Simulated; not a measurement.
# What a change does: single-point calculation on CoSi2

System: CoSi2 (I4mm, 3 atoms in the cell).
Method of run A: DFT PBE, scalar-relativistic, plane waves, PAW, no spin polarisation.

The structure derives from an entry of the Crystallography Open Database. Text and figures count atoms from 1; the logs count them from 0 in places.

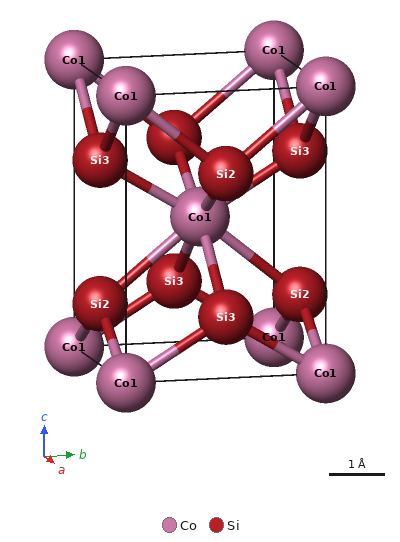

The input geometry (ball-and-stick view of the cell 2 times as large as that of the calculation, set on its symmetry axes, seen slightly off an axis; atoms are numbered from 1 in the order of the input).

### The input, run A
```yaml
crystal:
  lattice:
    - [0.0, 2.6799390578, 2.6799390578]
    - [2.6799390578, 0.0, 2.6799390578]
    - [2.6799390578, 2.6799390578, 0.0]
  atoms:
    - { symbol: Co, position: [0.0, 0.0, 0.0] }
    - { symbol: Si, position: [0.2126857187, 0.2873142813, 0.2126857187] }
    - { symbol: Si, position: [0.7126857187, 0.7873142813, 0.7126857187] }
basis:
  ecutwfc: 420
kpoints:
  mp_grid: { grid: [16, 16, 16] }
hamiltonian:
  xc: pbe
scf:
  occupations: { method: gaussian, width: 0.15 }
output:
  forces: true
  stress: true
  eigenvalues: true
```

Command:
```bash
dft run input.yaml --threads 1 --pin off --max-ram 2560MiB --backend cpu --events-out ev --progress --plain --runs-dir out
```

Hardware: 1 thread of AMD EPYC (Zen 3), 32 GiB of memory available, shared host.

### Output, shortened to warnings, some set-up lines, iterations and results (run A)
```
Basis set: ecut = 420 eV, 749 PW (Γ), exchange–correlation on 54×54×54 points (8 copies of the dense FFT grid, shifted against one another)
Symmetry: 8 space group operations
k-points: 349 of 4096 (time reversal used)
Initial density: superposition of atomic densities (neutral atoms: chi_scale 0, normalization atom), corrected by the library's trained network
[...]
SCF iter   1: F=—  HF=-6398.949824 eV  |F-HF|=—  |Δ(HF+E_count)|=         —  Δρ=4.28e-3  dr2=6.46e-3  ethr=1.77e-3  ⟨swp⟩=5.0  Hψ=30455  notcnv=0
SCF iter   2: F=—  HF=-6398.949637 eV  |F-HF|=—  |Δ(HF+E_count)|=   1.86e-4  Δρ=2.58e-3  dr2=2.79e-3  ethr=2.58e-5  ⟨swp⟩=1.8  Hψ=9340  notcnv=0
SCF iter   3: F=—  HF=-6398.949610 eV  |F-HF|=—  |Δ(HF+E_count)|=   2.74e-5  Δρ=1.39e-3  dr2=4.30e-4  ethr=1.12e-5  ⟨swp⟩=2.5  Hψ=8670  notcnv=0
SCF iter   4: F=—  HF=-6398.949590 eV  |F-HF|=—  |Δ(HF+E_count)|=   2.04e-5  Δρ=3.01e-4  dr2=4.09e-5  ethr=1.72e-6  ⟨swp⟩=2.2  Hψ=7576  notcnv=0
SCF iter   5: F=—  HF=-6398.949601 eV  |F-HF|=—  |Δ(HF+E_count)|=   1.16e-5  Δρ=1.21e-4  dr2=8.40e-6  ethr=1.64e-7  ⟨swp⟩=2.3  Hψ=8821  notcnv=0
SCF iter   6: F=—  HF=-6398.949605 eV  |F-HF|=—  |Δ(HF+E_count)|=   3.63e-6  Δρ=1.54e-4  dr2=7.45e-6  ethr=3.36e-8  ⟨swp⟩=2.3  Hψ=9068  notcnv=0
SCF iter   7: F=-6398.949605 eV  HF=-6398.949605 eV  |F-HF|=1.35e-8  |Δ(HF+E_count)|=   3.97e-7  Δρ=1.28e-5  dr2=6.21e-8  ethr=4.00e-10  ⟨swp⟩=4.6  Hψ=27488  notcnv=0
SCF 1 converged in 7 iterations: F = -6398.949605 eV  dr2 = 6.21e-8
SCF converged after 7 iterations
Free energy (F): -6398.949605 eV
Harris-Foulkes:  -6398.949605 eV  (|F-HF|=1.35e-8)
Internal energy: -6398.937789 eV  (E = F + TS)
E sigma→0 (E₀):  -6398.943697 eV
Entropy (-TS):   -0.011816 eV (-3.939 meV/atom)
Fermi energy:    12.854500 eV
--- Per-component energies (eV) ---
  E_band       = -285.372987
  E_kinetic    = 548.244076
  E_local      = -4107.530498  (includes V_loc(G=0)·N_el)
  E_nonlocal   = 502.076241
  E_hartree    = 1787.130219
  E_xc         = -274.261860
  E_vxc        = -305.447624  (∫ρ·V_xc dr)
  E_paw        = -2541.978913  (= ΣΔE_a)
  E_vpaw       = -496.973592  (= ΣTr[D̂ρ^β])
  E_aug_tail   = 0.000064  (compensation charges beyond the density's cutoff)
  E_ewald      = -2312.617118
  E_smearing   = -0.011816  (= −TS)
  E_closure    = -0.000000  (closes the sum)
  Σ components = -6398.949605   (vs F -6398.949605, Δ=0.00e0)
--- Forces (eV/Å), atoms counted from 1 ---
  atom   1  Co     0.00000000    -2.31360636     0.00000000
  atom   2  Si     0.00000000     1.15679706     0.00000000
  atom   3  Si    -0.00000000     1.15679706    -0.00000000
  max |Σ_I F_I| component: 1.22e-5 eV/Å
--- Stress (GPa, compression-positive) ---
        3.788213       0.000000       0.000000
        0.000000       1.997424       0.000000
        0.000000       0.000000       3.788213
  P = ⅓ Tr σ = 3.1913 GPa (31.913 kbar)
```

The input of run B differs as follows (lines with − go, lines with + come):
```diff
+  xc_grid: 4
+  hubbard: { sites: [{ species: Co, l: d, u_eff: 2.0 }], double_counting: fll }
```

What does this change do to the results?

The total energies belong to different models, so their difference says nothing on which is more stable or more accurate. The pressure goes from 3.19 to 2.27 GPa. The largest force goes from 2.314 to 2.290 eV/Å. The SCF takes 11 iterations against 7. On the same kind of shared host run B took about 1.8 times as long. The two runs start from different initial densities, which also moves the count.

### Output, shortened to warnings, some set-up lines, iterations and results (run B)
```
Basis set: ecut = 420 eV, 749 PW (Γ), exchange–correlation on 108×108×108 points (64 copies of the dense FFT grid, shifted against one another)
Symmetry: 8 space group operations
k-points: 349 of 4096 (time reversal used)
Initial density: superposition of atomic densities (chi_scale 0.1, normalization cell, long waves kept (reshape's long-wave potential 0.00 eV rms))
[...]
SCF iter   1: F=—  HF=-6399.020855 eV  |F-HF|=—  |Δ(HF+E_count)|=         —  Δρ=1.63e-1  dr2=1.12e1  ethr=3.10e-3  ⟨swp⟩=5.2  Hψ=30097  notcnv=0
SCF iter   2: F=—  HF=-6399.092029 eV  |F-HF|=—  |Δ(HF+E_count)|=   7.12e-2  Δρ=2.33e-1  dr2=1.09e1  ethr=3.10e-3  ⟨swp⟩=3.0  Hψ=16083  notcnv=0  defer=92
SCF iter   3: F=—  HF=-6397.765105 eV  |F-HF|=—  |Δ(HF+E_count)|=    1.33e0  Δρ=4.45e-2  dr2=7.94e-1  ethr=3.10e-3  ⟨swp⟩=2.3  Hψ=14716  notcnv=0  defer=66
SCF iter   4: F=—  HF=-6397.481496 eV  |F-HF|=—  |Δ(HF+E_count)|=   2.84e-1  Δρ=3.66e-2  dr2=3.96e-1  ethr=3.10e-3  ⟨swp⟩=2.8  Hψ=13751  notcnv=0  defer=80
SCF iter   5: F=—  HF=-6397.483609 eV  |F-HF|=—  |Δ(HF+E_count)|=   2.11e-3  Δρ=2.00e-2  dr2=8.12e-2  ethr=1.59e-3  ⟨swp⟩=1.1  Hψ=6182  notcnv=0  defer=79
SCF iter   6: F=—  HF=-6397.468689 eV  |F-HF|=—  |Δ(HF+E_count)|=   1.49e-2  Δρ=6.17e-3  dr2=1.18e-2  ethr=3.25e-4  ⟨swp⟩=2.4  Hψ=10282  notcnv=0  defer=79
SCF iter   7: F=—  HF=-6397.468576 eV  |F-HF|=—  |Δ(HF+E_count)|=   1.13e-4  Δρ=1.04e-3  dr2=3.30e-4  ethr=4.71e-5  ⟨swp⟩=1.3  Hψ=8247  notcnv=0  defer=77
SCF iter   8: F=—  HF=-6397.468658 eV  |F-HF|=—  |Δ(HF+E_count)|=   8.16e-5  Δρ=6.38e-4  dr2=1.09e-4  ethr=1.32e-6  ⟨swp⟩=2.1  Hψ=8978  notcnv=0  defer=77
SCF iter   9: F=—  HF=-6397.468657 eV  |F-HF|=—  |Δ(HF+E_count)|=   1.03e-6  Δρ=3.65e-5  dr2=5.49e-7  ethr=4.36e-7  ⟨swp⟩=2.3  Hψ=8685  notcnv=0  defer=77
SCF iter  10: F=—  HF=-6397.468653 eV  |F-HF|=—  |Δ(HF+E_count)|=   3.75e-6  Δρ=7.71e-6  dr2=1.40e-8  ethr=4.00e-10  ⟨swp⟩=6.9  Hψ=29459  notcnv=0
SCF iter  11: F=-6397.468653 eV  HF=-6397.468653 eV  |F-HF|=4.11e-10  |Δ(HF+E_count)|=   4.29e-9  Δρ=1.92e-6  dr2=1.02e-9  ethr=5.59e-11  ⟨swp⟩=2.0  Hψ=19681  notcnv=0
SCF 1 converged in 11 iterations: F = -6397.468653 eV  dr2 = 1.02e-9
SCF converged after 11 iterations
Free energy (F): -6397.468653 eV
Harris-Foulkes:  -6397.468653 eV  (|F-HF|=4.11e-10)
Internal energy: -6397.457534 eV  (E = F + TS)
E sigma→0 (E₀):  -6397.463093 eV
Entropy (-TS):   -0.011119 eV (-3.706 meV/atom)
Fermi energy:    12.763951 eV
--- Per-component energies (eV) ---
  E_band       = -284.037459
  E_kinetic    = 548.738310
  E_local      = -4116.738578  (includes V_loc(G=0)·N_el)
  E_nonlocal   = 504.525166
  E_hartree    = 1795.030081
  E_xc         = -274.050731
  E_vxc        = -305.181462  (∫ρ·V_xc dr)
  E_hubbard    = 1.460214  (on-site DFT+U / exact-exchange correction)
  E_vhub       = -5.256875  (the Hubbard potential's part of the band-sum identity)
  E_paw        = -2543.804942  (= ΣΔE_a)
  E_vpaw       = -500.186365  (= ΣTr[D̂ρ^β])
  E_aug_tail   = 0.000065  (compensation charges beyond the density's cutoff)
  E_ewald      = -2312.617118
  E_smearing   = -0.011119  (= −TS)
  E_closure    = 0.000000  (closes the sum)
  Σ components = -6397.468653   (vs F -6397.468653, Δ=0.00e0)
--- Forces (eV/Å), atoms counted from 1 ---
  atom   1  Co     0.00000000    -2.28958132     0.00000000
  atom   2  Si    -0.00000000     1.14478878    -0.00000000
  atom   3  Si     0.00000000     1.14478878    -0.00000000
  max |Σ_I F_I| component: 3.76e-6 eV/Å
--- Stress (GPa, compression-positive) ---
        2.857038       0.000000       0.000000
        0.000000       1.109975       0.000000
        0.000000      -0.000000       2.857038
  P = ⅓ Tr σ = 2.2747 GPa (22.747 kbar)
Occupation matrices written to [file]
```

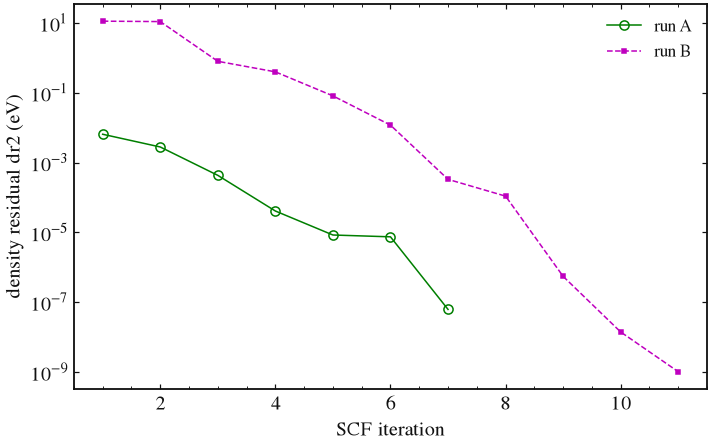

Convergence of the two runs: density residual dr2 against the SCF iteration. Run A takes 7 iterations in all, and run B takes 11.

### The two runs side by side

```csv
quantity,run A,run B
outcome,converged,converged
free energy per atom (eV),−2132.9832,−2132.4896
"energy per atom, smearing taken to zero (eV)",−2132.9812,−2132.4877
gap on the mesh (eV),0.00,0.00
pressure (GPa),3.19,2.27
largest force (eV/Å),2.314,2.290
SCF iterations,7,11
irreducible k-points,349,349
plane waves at Γ,749,749
wall time (shared host),18 s,33 s
```

For both runs: The run has no spin polarisation, so a magnetic state may lie lower.
